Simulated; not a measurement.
## BeCo in space group Pm-3m: the states at the Fermi level

```xyz
2
Lattice="2.6060 0.0000 0.0000 0.0000 2.6060 0.0000 0.0000 0.0000 2.6060" Properties=species:S:1:pos:R:3 pbc="T T T"
Be    0.0000    0.0000    0.0000
Co    1.3030    1.3030    1.3030
```

Computed with DFT PBE, scalar-relativistic, plane waves, PAW; levels and slopes on a dense k mesh at the converged density. Collinear spin polarisation. Mesh 34×34×34, interpolated with the band slopes. Cell and positions as given, without relaxation.

## 1. The sheets

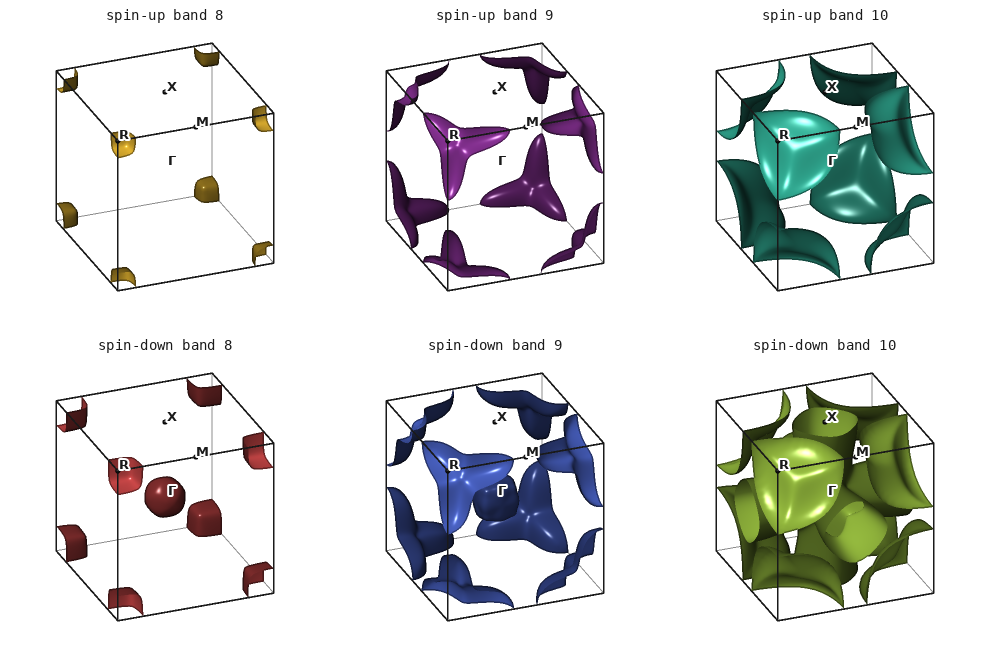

Fermi surface of this crystal. Each panel holds one band. The brighter face of a sheet looks towards empty states.

**What does each sheet look like, and where are the electron and hole pockets?**

Six bands cross the Fermi level; this is a three-dimensional metal.

Spin-up band 8: one hole pocket centred at R (1.0 % of the zone).
Spin-up band 9: one hole pocket centred at R (6.9 % of the zone).
Spin-up band 10: one hole pocket centred at R (22 % of the zone).
Spin-down band 8: one hole pocket centred at R (2.9 % of the zone) and one hole pocket centred at Γ (0.81 % of the zone).
Spin-down band 9: one hole pocket centred at R (14 % of the zone) and one hole pocket centred at Γ (1.2 % of the zone).
Spin-down band 10: one hole pocket centred at R (29 % of the zone) and an open network that joins neighbouring zones in all directions (the band is filled at M and empty at Γ, R and X).
A pocket cut by a face of the zone is counted once with the part on the opposite face.

## 2. The two spins

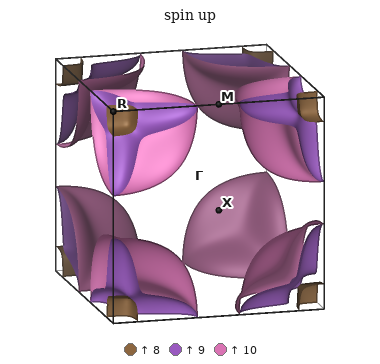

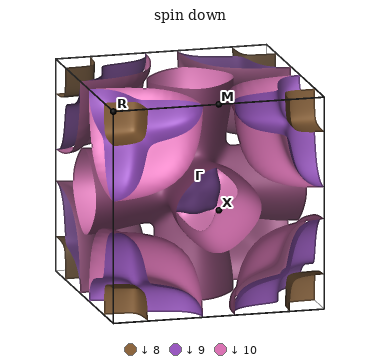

Spin-resolved Fermi surfaces of this crystal; the net moment is 0.4 μB per cell, and spin up is the majority channel.

**What is the spin polarisation of the states at the Fermi level?**

Spin up has three and spin down three bands crossing, with 0.37 and 1.5 states/eV per cell, so (N↑ − N↓)/(N↑ + N↓) = −0.60.

## 3. Speeds

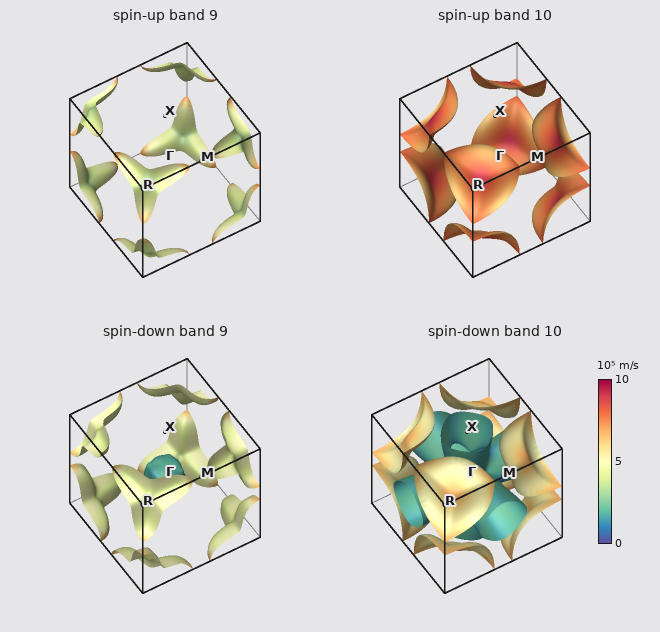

Fermi surface of this crystal (the four sheets of greatest area among six bands), coloured by the Fermi speed.

**Give the range and mean of the Fermi speed for each band.**

Spin-up band 9: 3.5 to 6.5 × 10⁵ m/s over most of the sheet, 4.4 × 10⁵ m/s on average over states. Spin-up band 10: 6.5 to 8.7 × 10⁵ m/s over most of the sheet, 7.4 × 10⁵ m/s on average over states. Spin-down band 9: 1.8 to 6.0 × 10⁵ m/s over most of the sheet, 3.8 × 10⁵ m/s on average over states. Spin-down band 10: 1.7 to 6.6 × 10⁵ m/s over most of the sheet, 2.8 × 10⁵ m/s on average over states.

**Which of these bands adds most to the density of states at the Fermi level?**

Spin-down band 10, with 1.0 of 1.8 states/eV per cell.

## 4. Cuts and bands

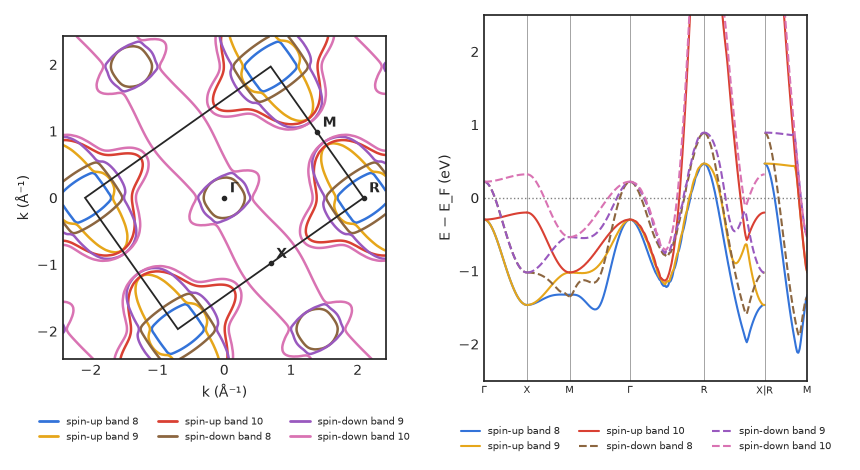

This crystal: cut through the Fermi surface in the plane through Γ, R and M, and the bands that cross the Fermi level.

**Give each band's level at the labelled points, in eV from the Fermi level.**

| band | Γ | R | M | X |
| --- | --- | --- | --- | --- |
| spin-up band 8 | −0.30 | +0.47 | −1.33 | −1.47 |
| spin-up band 9 | −0.30 | +0.47 | −1.02 | −1.47 |
| spin-up band 10 | −0.30 | above | −1.02 | −0.20 |
| spin-down band 8 | +0.22 | +0.89 | −1.35 | −1.02 |
| spin-down band 9 | +0.22 | +0.89 | −0.54 | −1.02 |
| spin-down band 10 | +0.22 | above | −0.54 | +0.32 |

Negative values are filled states; "above" and "below" lie outside the plotted window.

## 5. Weight on the atoms

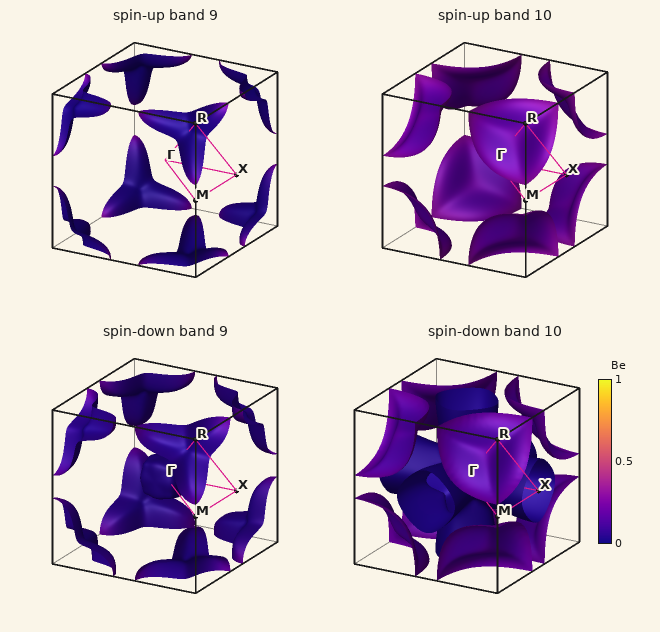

Fermi surface of this crystal (the four sheets of greatest area among six bands), coloured by the weight of the states on Be (Voronoi cells).

**On which elements do the states at the Fermi level lie?**

Spin-up band 9: Co (95 %); Be holds 5 %. Spin-up band 10: Co (79 %) and Be (21 %). Spin-down band 9: Co (94 %); Be holds 6 %. Spin-down band 10: Co (93 %); Be holds 7 %.

The run ends with a net moment of 0.4 μB a cell, the order reached from its starting moments, not necessarily the lowest. Necks and pockets thinner than about two mesh steps aren't resolved, so separate pockets may in truth be joined.

Cost: 32 s on 1 thread of Arm Neoverse V2 (shared host), peak memory 0.52 GiB.
